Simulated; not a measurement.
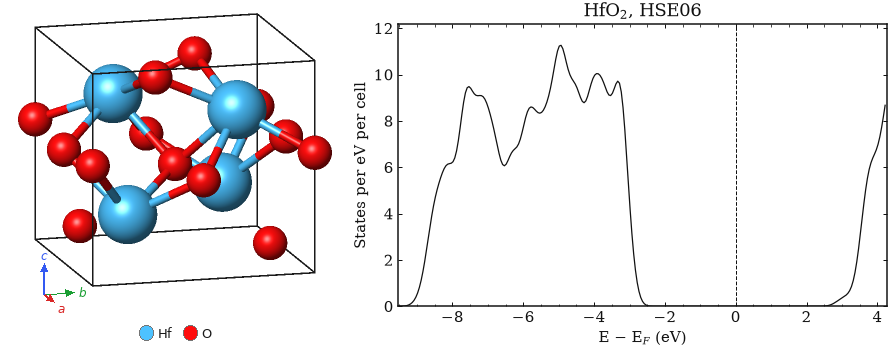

Density of states of HfO$_{2}$, space group P2_12_12, 12 atoms in the cell, beside the structure. Level of theory: DFT, HSE06, plane waves, PAW, no spin polarisation, 4×4×4 k mesh, 420 eV cutoff. Energies are counted from the Fermi level, put mid-gap where there is a gap. The curve is built from the levels of the k mesh with Gaussians 0.4 eV wide, which also blur the band edges.

There is a gap; over the k points computed it is 5.77 eV (indirect; the smallest direct gap is 5.84 eV). The upper group of valence states starts about 6.1 eV under the valence-band top (which lies at −2.9 eV on this axis), with a gap beneath it; it holds about 48 electrons a cell.

Spin-orbit coupling is left out, which matters for Hf.

The HSE06 single point behind this (12 atoms in its input) took 1.9 min on one NVIDIA H100 GPU, with 2 threads of AMD EPYC 7R13 (Zen 3). The host was shared, and the program was a development build.
